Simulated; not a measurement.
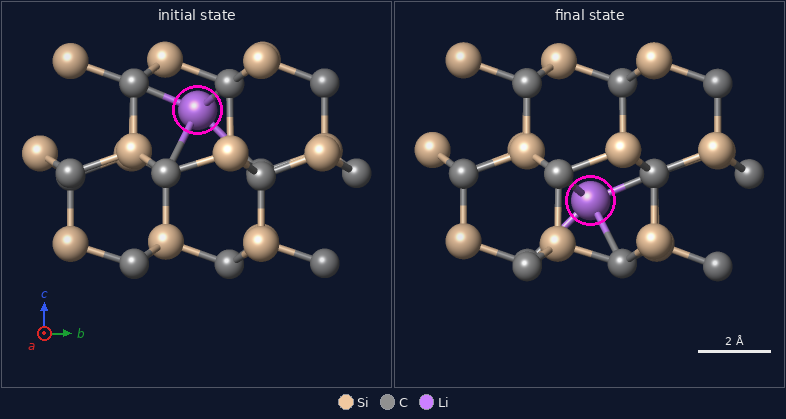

The two relaxed end points of a path for a defect cell of composition LiSi₁₆C₁₆ (33 atoms in the cell). The picture is a ball-and-stick view of the atoms within 4.9 Å of the middle of the path, seen along the a axis. The moving atom is ringed, with any periodic copies. Bonds to atoms that aren't drawn are left out.

Level of theory: DFT PBE, scalar-relativistic, plane waves, PAW.

Set-up: plane-wave cutoff 420 eV; k-point mesh 2 × 2 × 2; Gaussian smearing 0.02 eV; 5 movable images; climbing image.

> Predict the minimum-energy path and its barrier.

The two ends have the same energy, and the highest point, image 3, lies 1.83 eV above the start. The Li atom travels furthest, 2.54 Å from end to end, along −c, on a straight line. At the highest image its nearest neighbour (C) is 1.85 Å away, against 1.94 Å at the start, and the surrounding atoms stand up to 0.12 Å off the mean of their end positions. The band converged in 5 iterations, with a climbing image at the top.

Energies of the converged images:

| image | path (Å) | E (eV) |
| --- | --- | --- |
| 0 | 0.00 | 0.000 |
| 1 | 0.44 | 0.415 |
| 2 | 0.88 | 1.322 |
| 3 | 1.31 | 1.825 |
| 4 | 1.74 | 1.296 |
| 5 | 2.17 | 0.346 |
| 6 | 2.60 | 0.000 |

The geometry at the top of the path:

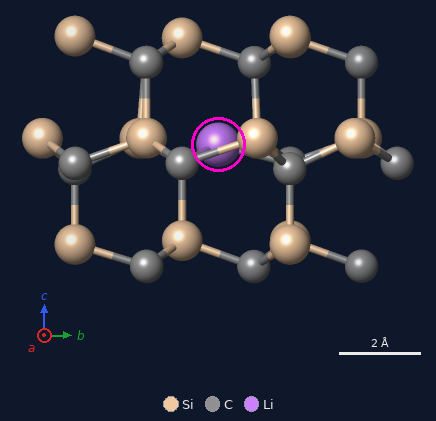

Limits of the set-up: the k-point mesh may be coarse for a cell with partly filled bands; the periodic images lie only 6.2 Å apart, so the values are limited by the cell's size.

Time and hardware: a run of the PBE path search behind this (33 atoms in its input) needed 2.2 min of wall time on 4 threads of Arm Neoverse V2, with a peak memory of 2.1 GiB. The command was `dft run input.yaml --threads 4 --pin off --max-ram 8192MiB --backend cpu --events-out ev --progress --plain --runs-dir out`. The host was shared, so the time is rough. The program was a development build.
